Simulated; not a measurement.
## Geometry relaxation of TaN (part 3 of 3)

The same run, continued: TaN (slab, 10 atoms in the cell); DFT r2SCAN, scalar-relativistic, plane waves, PAW, no spin polarisation; cutoff 500 eV, 12×12×1 k-mesh, Gaussian smearing of 0.1 eV. The structure derives from an entry of the Crystallography Open Database. It belongs to a series of runs on one base structure; here: (1 1 1) slab, atoms relaxed.

Geometry of the input (Å; fractional positions):
```
3.1088  0.0000  0.0000
-1.5544  2.6923  0.0000
0.0000  0.0000  26.4225
Ta 0.3333  0.6667  0.2838
N  0.6667  0.3333  0.3319
Ta 0.0000  0.0000  0.3799
N  0.3333  0.6667  0.4279
Ta 0.6667  0.3333  0.4760
N  0.0000  0.0000  0.5240
Ta 0.3333  0.6667  0.5721
N  0.6667  0.3333  0.6201
Ta 0.0000  0.0000  0.6681
N  0.3333  0.6667  0.7162
```

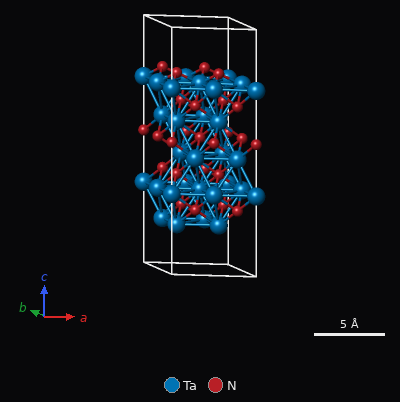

Figure 1. The geometry at step 6 of the log (ball-and-stick view of the 2 × 2 repeat of the cell, with the vacuum cut short, seen slightly off an axis).

### Remarks

Spin–orbit coupling is left out, which matters for Ta.

Cost: the r2SCAN relaxation behind this (10 atoms in its input) took 3.2 min of wall time on one thread of Intel Xeon Platinum 8488C (Sapphire Rapids), with a peak memory of 1 GiB. The host was shared, so the time is rough. The program was a development build.
